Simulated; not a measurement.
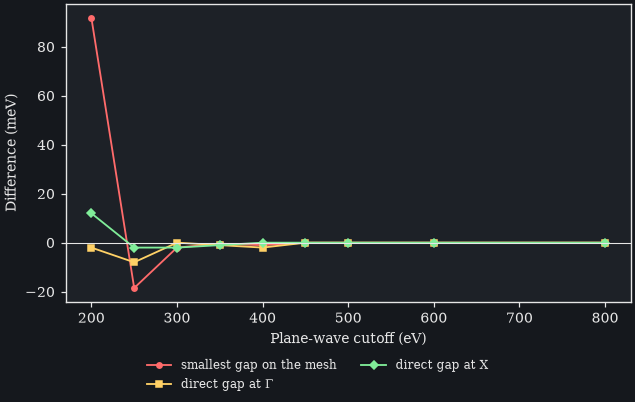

Gaps of zincblende BP, space group F-43m (No. 216), 2 atoms in the primitive cell (cubic a = 4.538 Å) as the plane-wave cutoff is raised, all else fixed. The plot shows differences from the last run. Method: PBE, built-in PAW, no spin polarisation, no spin-orbit coupling, 8×8×8 k mesh, Methfessel-Paxton smearing of 0.1 eV.

How well are these gaps converged with the plane-wave cutoff?

The smallest gap on the mesh starts +92 meV from the last run and stays within 10 meV of it from 300 eV on. The direct gap at Γ stays within 10 meV of the last run throughout. The direct gap at X starts +12 meV from the last run and stays within 10 meV of it from 250 eV on. The approach isn't monotonic.

| plane-wave cutoff | smallest gap on the mesh (eV) | direct gap at Γ (eV) | direct gap at X (eV) |
| --- | --- | --- | --- |
| 200 eV | 1.365 | 3.402 | 5.461 |
| 250 eV | 1.255 | 3.396 | 5.447 |
| 300 eV | 1.271 | 3.404 | 5.447 |
| 350 eV | 1.273 | 3.403 | 5.448 |
| 400 eV | 1.272 | 3.402 | 5.449 |
| 450 eV | 1.273 | 3.404 | 5.449 |
| 500 eV | 1.273 | 3.404 | 5.449 |
| 600 eV | 1.273 | 3.404 | 5.449 |
| 800 eV | 1.273 | 3.404 | 5.449 |

LDA, GGA and most meta-GGA functionals understate gaps.

Cost: 9 timed runs behind this took 0.97 to 2 s of wall time each (median 1.3 s), on 2 threads of Intel Xeon at 2.5 GHz (Skylake/Cascade Lake). Launch command: `dft run input.yaml --threads 2 --pin off --max-ram 5632MiB --backend cpu --events-out ev --progress --plain --runs-dir out`. The hosts were shared, and the program was a development build.
